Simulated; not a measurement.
Au: several calculations on one system

## 1. Relaxation

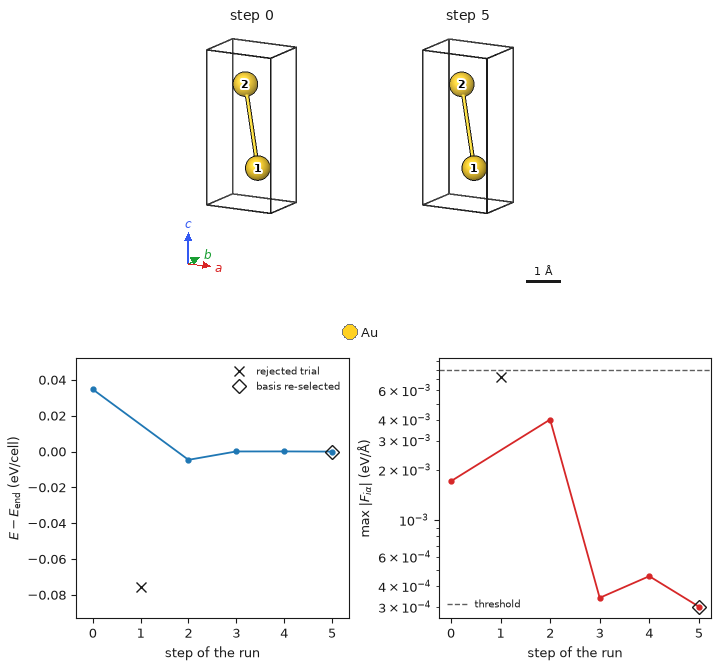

First and last geometry of a relaxation of solid Au (set up in Cmcm), with the history of the run. A ball-and-stick model of the cell of the calculation, seen slightly off an axis.

Case: relaxed at 30 GPa.

These are results of an electronic-structure code, DFT r2SCAN, scalar-relativistic, plane waves, PAW, not measurements. Set-up: plane-wave cutoff 500 eV; k-point mesh 18 × 18 × 10; occupations gaussian; smearing width 0.1 eV; target pressure 30 GPa; no spin polarisation; cell and atoms relaxed; force threshold 0.008 eV/Å; at most 50 steps.

**What do the curves and the structures tell?**

It converged. After 3 accepted moves (5 points after the start) the energy has fallen by 34.7 meV per cell of the calculation. With the target pressure of 30 GPa, the enthalpy E + pV changes by −2.4 meV per cell of the calculation. Largest force component: 0.0017 eV/Å at the start, 0.0003 eV/Å at the end. The pressure goes from 31.92 to 30.01 GPa. The line search rejected the trial step at point 1 of the run, counted from 0. At 1 point the geometry stayed and the basis and grid were re-selected for the new cell (energy shift of 0.1 meV per cell of the calculation at most each time). The largest moves relative to the cell, 0.006 Å, are those of Au1 and Au2. Au1 goes along [1 −1 0]. The drawn cell changes as follows: a = b 2.785 → 2.787 Å (+0.1 %), c 4.620 → 4.611 Å (−0.2 %), γ 121.5° → 120.9°; the volume changes by +0.6 %. Near-neighbour distances that change, for instance: Au1–Au1 2.723 → 2.749 Å. The space group stays Cmcm (No. 63).

## 2. Relaxation

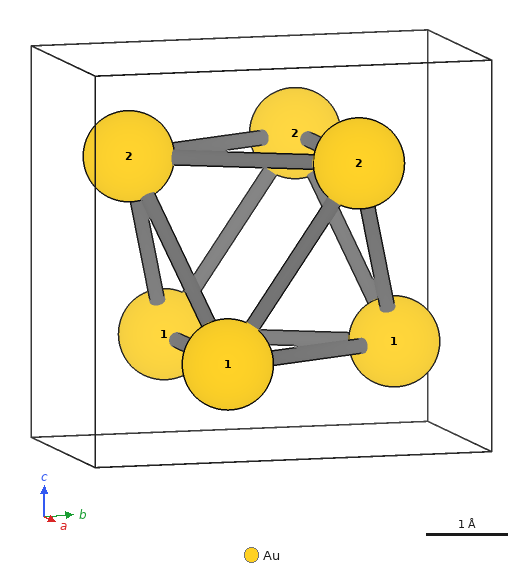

This is the input geometry for a relaxation of solid Au (set up in Cmcm). A ball-and-stick model of the conventional cell (2 times the calculation's cell), seen slightly off an axis. Lengths and directions refer to the drawn axes.

These are results of DFT r2SCAN, scalar-relativistic, plane waves, PAW, not measurements.

Input file:
```yaml
crystal:
  lattice:
    - [1.411309965, -2.555933025, 0.0]
    - [1.411309965, 2.555933025, 0.0]
    - [0.0, 0.0, 4.89316961]
  atoms:
    - { symbol: Au, position: [0.66532797, 0.33467203, 0.25] }
    - { symbol: Au, position: [0.33467203, 0.66532797, 0.75] }
basis:
  ecutwfc: 500
kpoints:
  mp_grid: { grid: [16, 16, 10] }
hamiltonian:
  xc: r2scan
scf:
  occupations: { method: gaussian, width: 0.1 }
output:
  forces: true
  stress: true
  eigenvalues: true
relax:
  adjacent_minimum: "off"
  f_tol: 0.005
  max_steps: 80
  cell: { stress_tol: 0.05 }
```

Run as
```bash
dft run input.yaml --threads 1 --pin off --max-ram 2560MiB --backend cpu --events-out ev --progress --plain --runs-dir out
```

**Where does the relaxation end?**

The largest moves relative to the cell, 0.006 Å, are those of Au1 and Au2. Au1 goes along +b. The drawn cell changes as follows: a 2.823 → 2.840 Å (+0.6 %), b 5.112 → 5.101 Å (−0.2 %), c 4.893 → 4.857 Å (−0.7 %); the volume changes by −0.3 %. Some distances before and after: Au1–Au2 2.974 → 2.950 Å, Au1–Au1 2.823 → 2.840 Å, Au1–Au2 (another image) 2.954 → 2.946 Å. The space group stays Cmcm (No. 63). After 2 accepted moves (3 points after the start) the energy has fallen by 0.7 meV per atom. The largest force component goes from 0.01 to 0.0043 eV/Å. Pressure: −0.37 GPa at the start and 0.00 GPa at the end. The SCF was repeated once at an unchanged geometry on a basis and grid sized afresh for the cell, which shifted the energy by less than 0.05 meV per atom at most. The run took 2.3 min on 1 thread of Arm Neoverse V2, with other jobs on the host, peak memory 0.69 GiB.

Step by step:

```csv
step,"E − E(0), meV/atom","largest force component, eV/Å","pressure, GPa","volume, Å³/atom",note
0,0.00,0.0101,-0.37,17.651,
1,-0.44,0.0049,0.97,17.479,
2,-0.72,0.0043,0.00,17.591,
3,-0.69,0.0043,0.00,17.591,"same geometry, new basis"
```

## 3. Series

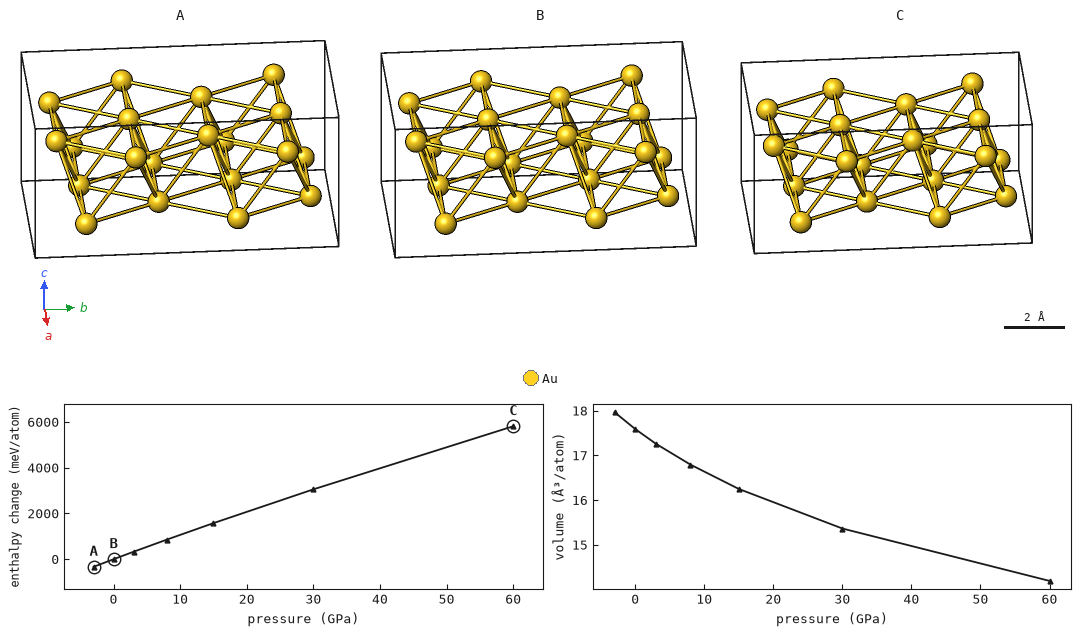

Members of a series of calculations on solid Au (set up in Cmcm), marked on the first curve. A ball-and-stick model of the conventional cell (2 times the calculation's cell), repeated to show the pattern, seen from a free direction. Lengths and directions refer to the drawn axes.

Method: DFT r2SCAN, scalar-relativistic, plane waves, PAW. Settings: plane-wave cutoff 500 eV; occupations gaussian; smearing width 0.1 eV; no spin polarisation. The k-mesh is chosen for each cell (16×16×10, 18×18×10).

> How does the crystal respond to pressure?

The structure is relaxed at several pressures. A (pressure −3.0 GPa): enthalpy change −333 meV/atom, volume 17.97 Å³ per atom. B (pressure 0.0 GPa): enthalpy change 0.0 meV/atom, volume 17.59 Å³ per atom. C (pressure 60.0 GPa): enthalpy change 5815 meV/atom, volume 14.19 Å³ per atom. The rest compares A with C. The drawn cell changes as follows: a 5.709 → 5.376 Å (−5.8 %), b 10.290 → 9.413 Å (−8.5 %), c 4.894 → 4.488 Å (−8.3 %); the volume changes by −21.0 %. Some distances before and after: Au–Au 2.969 → 2.730 to 2.735 Å, Au–Au 2.942 → 2.710 Å, Au–Au 2.854 → 2.688 Å.
